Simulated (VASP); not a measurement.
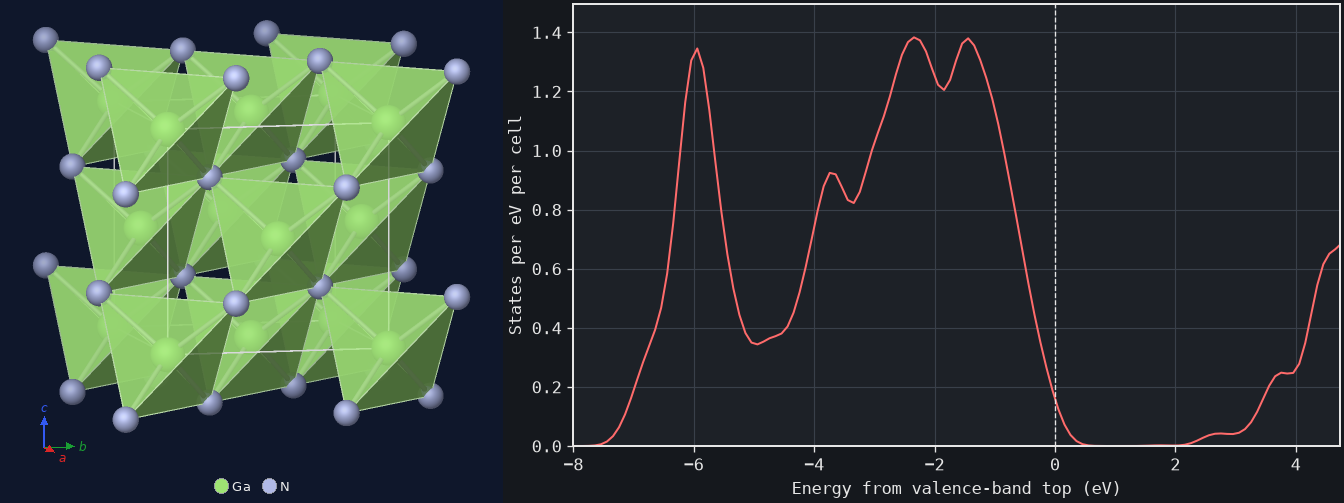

Density of states, beside the structure. Energies are counted from the top of the valence band. The DOS curve is built from the levels of the k mesh with Gaussians 0.55 eV wide, which also blur the band edges; ripples of that width can come from the mesh.

The material is zincblende GaN, space group F-43m, 2 atoms in the primitive cell; cubic a = 4.495 Å.

Computed with VASP 6.6.1: PBEsol, VASP PAW PBE potentials, release 64 (Ga_d, N), no spin polarisation, no spin-orbit coupling, 10×10×10 k mesh, 520 eV cutoff.

Question: Is there a gap at the Fermi level, and how wide?

Answer: There is a gap; over the k points computed it is 1.73 eV (direct to within 0.02 eV).

The PAW data sets were made with another functional. LDA, GGA and most meta-GGA functionals understate gaps. The usual form of GaN is wurtzite. The cell was derived from a database entry in an earlier step, so it needn't be the measured one.

Run time: the PBEsol band structure behind this (2 atoms in its input) needed 24 s on one MPI rank of Intel Xeon Platinum 8259CL (Skylake/Cascade Lake). Command: `mpirun -np 1 vasp_std > vasp.out`. The host was shared with other jobs.
